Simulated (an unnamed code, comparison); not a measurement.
System: NaLi₂PO₄ (orthorhombic), space group Pnma (No. 62).

Computed with the unnamed code: density functional and related methods for the ideal system with static nuclei, beside a published experiment.

- method: PBEsol
- wave cutoff: 420 eV
- k mesh: 4x4x6

The measurement: powder XRD reference data; powder.

What does the calculation give for the comparison of calculated and measured values of the lattice constant? The cases: b; a; c.

The mean deviation, computed less measured, is 0.00 Å and the mean absolute deviation 0.02 Å. The largest miss is that of a: 10.00 computed against 9.98 Å measured. The values, computed (measured): b 6.86 (6.88); a 10.00 (9.98); c 4.92 (4.93).

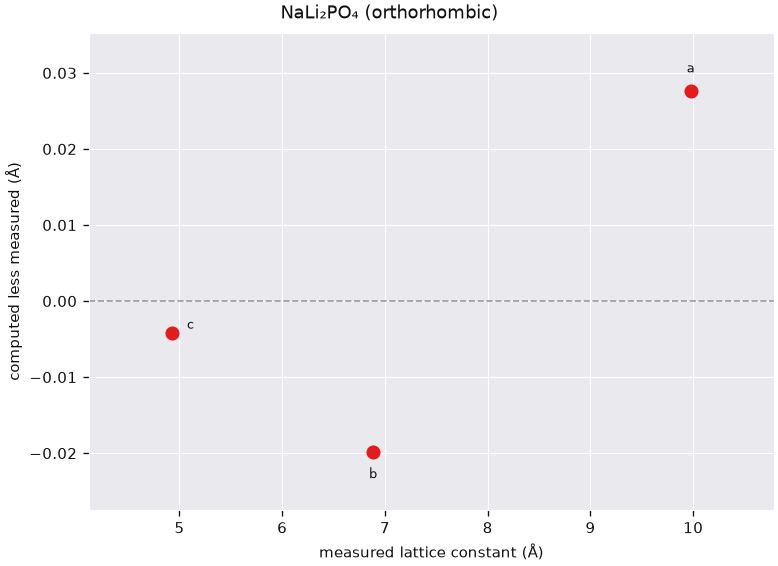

The deviations are plotted against the measured values.

Keep in mind: measured value quoted from an earlier experiment; about the measurement of b: literature value from powder diffraction file 80-2110, not the samples of this work; same lattice constant, normal to the mirror plane; Pmnb a is Pnma b, room-temperature reference against static cell; about the measurement of a: literature value from powder diffraction file 80-2110, not the samples of this work; same lattice constant, the longest axis; Pmnb b is Pnma a, reference pattern against static cell; about the measurement of c: literature value from powder diffraction file 80-2110, not the samples of this work; same lattice constant, the shortest axis, c in both settings; reference pattern against static cell.

Notes kept with the whole set of runs made for this paper; some concern runs or levels that aren't shown here:
- Plain PBE (with or without D3, U or spin-orbit coupling) is not among the levels shown.
- r2SCAN is not among the levels shown.

Timing: 4 of the runs behind this (unnamed code; inputs of 32 atoms) took 16 s to 6.3 min of wall time each, on 8 threads of Intel Xeon at 2.5 GHz (Skylake/Cascade Lake). Of these: PBEsol single point, 16 s; PBEsol cell relaxation, 4.9 min. Launch command: `dft run input.yaml --threads 8 --pin off --max-ram 22528MiB --backend cpu --events-out ev --progress --plain --runs-dir out`. This isn't a like-for-like benchmark. The hosts were shared, and the unnamed code was a development build.
